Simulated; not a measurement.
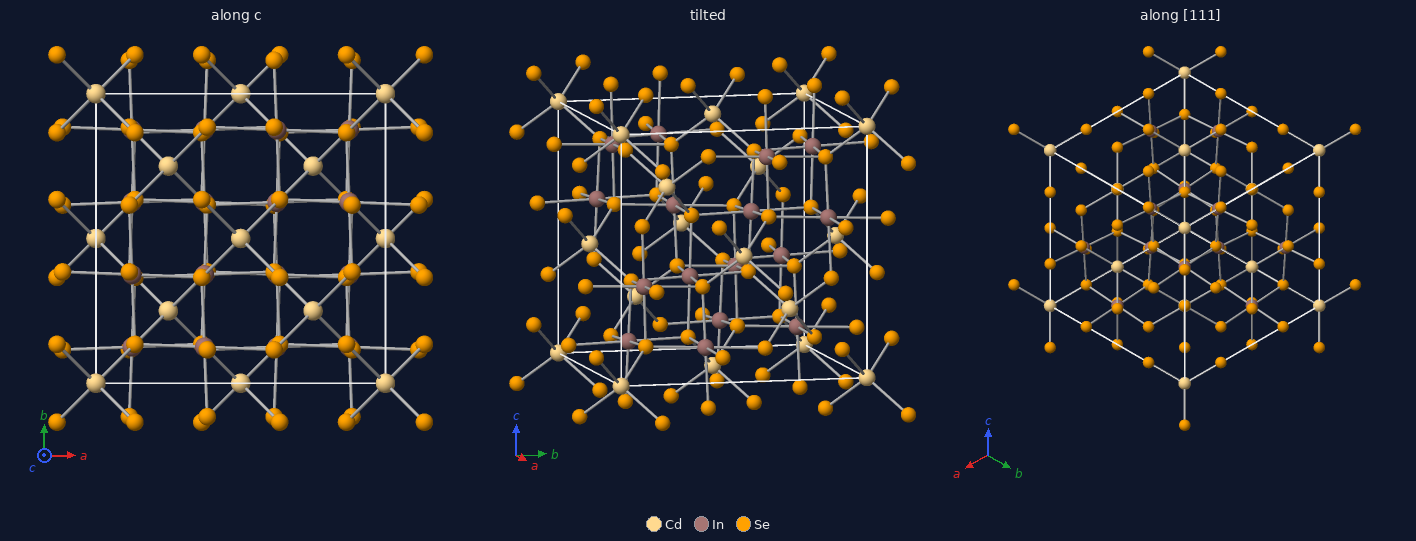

The figure gives a ball-and-stick picture of the atoms, viewed along the c axis, slightly off an axis and along [111]. The lines enclose the conventional unit cell; boundary atoms appear with their images. Some atoms of the next cells are drawn as well.

Bond cut-offs: Cd–Se up to 3.40 Å, In–Se up to 3.41 Å (cut-off distances).

The composition is CdIn2Se4.

Question: Which known structure type is this?

Answer: Spinel.

Question: Describe the environment of the Se atoms.

Answer: Three In and one Cd.

Question: How do the bonded atoms link up through the crystal?

Answer: The bonds build a three-dimensional framework.

Starting structure: a structure listed in the Materials Project. Earlier steps of the study may have refined or changed the cell and positions. It went into a calculation with the program.

Timing: the run behind this (14 atoms in its input) took 82 s on one thread of Arm Neoverse V2. The host was shared with other jobs. The program was a development build.
